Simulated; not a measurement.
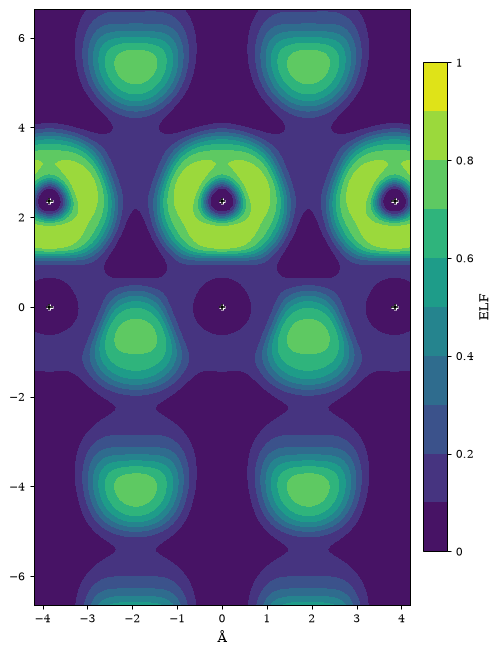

The electron localisation function on a plane through atoms (crosses mark nuclei in the plane).

The calculation used DFT r2SCAN, scalar-relativistic, plane waves, PAW.

Candidates:
A. Ge (slab), a = 4.07 Å, b = 4.07 Å, c = 25.81 Å, α = 90.00°, β = 90.00°, γ = 120.00°. Not relaxed (largest force 0.4 eV/Å).
B. ZnS, a = 3.85 Å, b = 3.85 Å, c = 12.59 Å, α = 90.00°, β = 90.00°, γ = 120.00°. Space group P6₃mc; changed on purpose from its base cell (volume × 1.03, shape and atoms relaxed); computed pressure about −2 GPa in this cell.
C. ScAl$_{3}$, a = 3.84 Å, b = 4.05 Å, c = 4.39 Å, α = 81.61°, β = 88.36°, γ = 87.18°. Space group P1; a cell that goes back to a database of computed crystals (as listed there, or changed since), not necessarily the ambient phase; computed pressure about 4 GPa in this cell.

Q: Which candidate gave the map?

A: Candidate B: ZnS on the (100) plane of the conventional cell, which holds Zn and S. Zn–S (2.36 Å): the ELF peaks at about 0.90 in the valence shell of S, 0.9 Å from its nucleus, and is about 0.60 at the midpoint.

Wall-clock times: r2SCAN fixed-volume relaxation (8 atoms), 26 s on 2 threads; r2SCAN single point (2 runs, 4 to 8 atoms), 30 s to 1.8 min each on 1 to 2 threads. They ran on Arm Neoverse V1 or Arm Neoverse V2. The times give a sense of scale, and aren't a controlled comparison. The hosts were shared, and the program was a development build.
